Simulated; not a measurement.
# A point defect in PtS: what the electrons do

Supercell: a = 9.88 Å, b = 9.88 Å, c = 14.09 Å, α = 110.54°, β = 110.54°, γ = 90.00°.

Method: DFT PBE, scalar-relativistic, plane waves, PAW.

Core electrons are frozen (PAW), so the maps are meaningful between the atoms, not at the nuclei.

Part 1: The defect

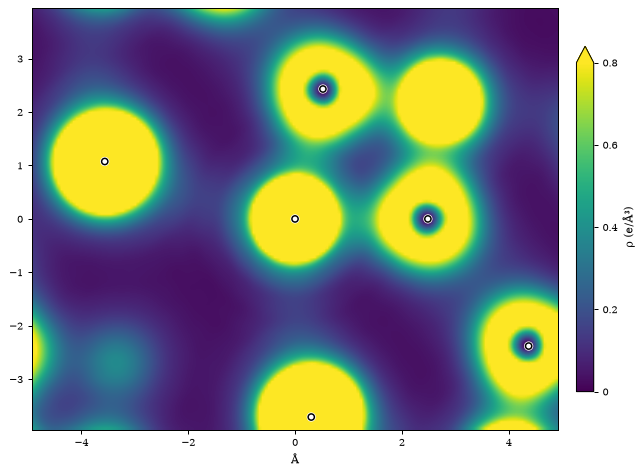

A point defect in PtS, in a 64-site supercell (relaxed): valence pseudo-density, on a plane through the defect site (centre) and two of its neighbours; periodic copies of the defect may show near the edges. Circles mark nuclei.

Host space group P4_2/mmc; k mesh 1×1×1 (Γ alone, too coarse to place levels well against the band edges), Gaussian smearing of 0.05 eV; spin-polarised. The host cell comes from a database of computed structures, not from a measurement. The defect started at one place with small seeded moments; other sites and spin states weren't tried.

**Which defect is it: interstitial Li, interstitial H or As on a platinum site?**

As on a platinum site: the site holds an atom whose density differs from that of its host twins. Counted by group (filled d shells left out), the cell holds 5 valence electrons fewer than the perfect one, and no moment. The electron count is odd, yet no moment remains: both spins share partly filled bands (by smearing, or filled at some k-points only), which isn't shown to be the ground state.

Part 2: States near the Fermi level

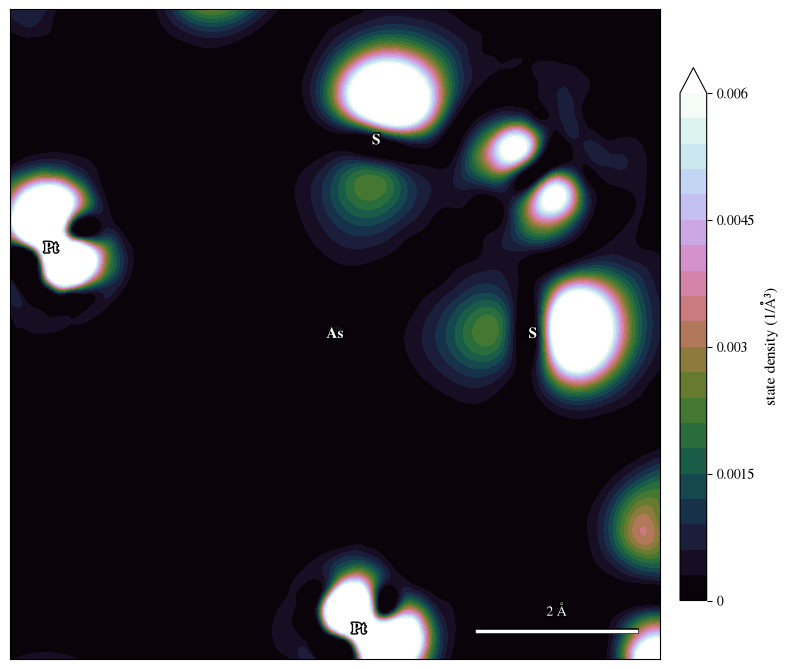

As on a platinum site in PtS (64-site supercell, relaxed). Density of the Kohn–Sham states between −0.03 and +0.03 eV from the Fermi level, scaled to one electron: a map on a plane through the defect site (centre) and two of its neighbours; periodic copies of the defect may show near the edges.

**Describe this state.**

The summed density of these states is spread over much of the cell: about 10 % lies on the six atoms within 2.6 Å of the site, out of 64.
- Shares are sums over atomic cells sized by the Bader volumes.
- Projected on a minimal set of atomic orbitals, a measure other than the cells, its character is Pt 5d (70 %) and S 3s (25 %).
- The window holds 2 spin-orbitals, partly filled.
- The perfect supercell's gap on this k mesh is 0.5 eV (semilocal functionals narrow gaps, and a coarse mesh can miss the band edges).
- The defect cell has no gap at its Fermi level, and these states belong to a host band.

Part 3: Changing the charge

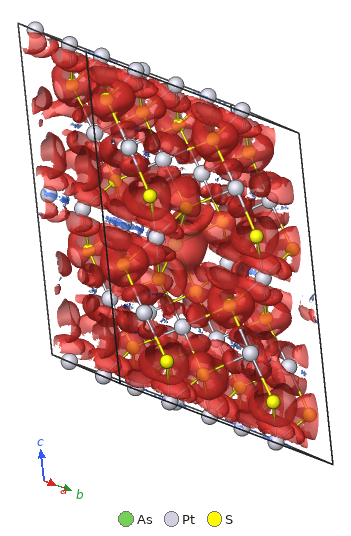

*As on a platinum site in PtS (64-site supercell, charge +1 at the neutral defect's positions). Change of density from the neutral defect, for each electron removed, positive where density is lost: red surfaces at +0.001 and blue ones at −0.001 1/Å³, in the supercell (defect at the centre) seen slightly off an axis (the regions close to the nuclei are left out). Cores are masked to 0.8 Å (As), 0.9 Å (Pt) and 0.7 Å (S).*

Host space group P4_2/mmc; k mesh 1×1×1 (Γ alone, too coarse to place levels well against the band edges), Gaussian smearing of 0.05 eV; spin-polarised; the charge is compensated by a uniform background, with no correction for the cell's size. The As atom has relaxed 0.8 Å away from where it was put; distances are from its end position. The host cell comes from a database of computed structures, not from a measurement. The defect started at one place with small seeded moments; other sites and spin states weren't tried.

**Where does the charge come from or go?**

The map is the change of the whole density, so it holds the host's screening as well as the carrier: under 10 % of it stands above the even share that like atoms far from the site hold, and about 10 % lies on the six atoms within 2.6 Å of the site, out of 64.
- Shares are sums over atomic cells sized by the Bader volumes.
- Neither charge state keeps a moment in this calculation; in the one with an odd electron count both spins share partly filled bands, which isn't shown to be the ground state.
- The neutral cell has no gap at its Fermi level: its highest electrons sit in a partly filled band, so moments needn't be whole; PBE's narrow gaps, its spreading of carriers and the small cell can add to this.

Run times: 3.4 min (neutral defect), 7.1 s (perfect supercell), 2.5 min (state densities) and 120 s (charged defect), on 8 threads of Arm Neoverse V2, with other jobs on the host.
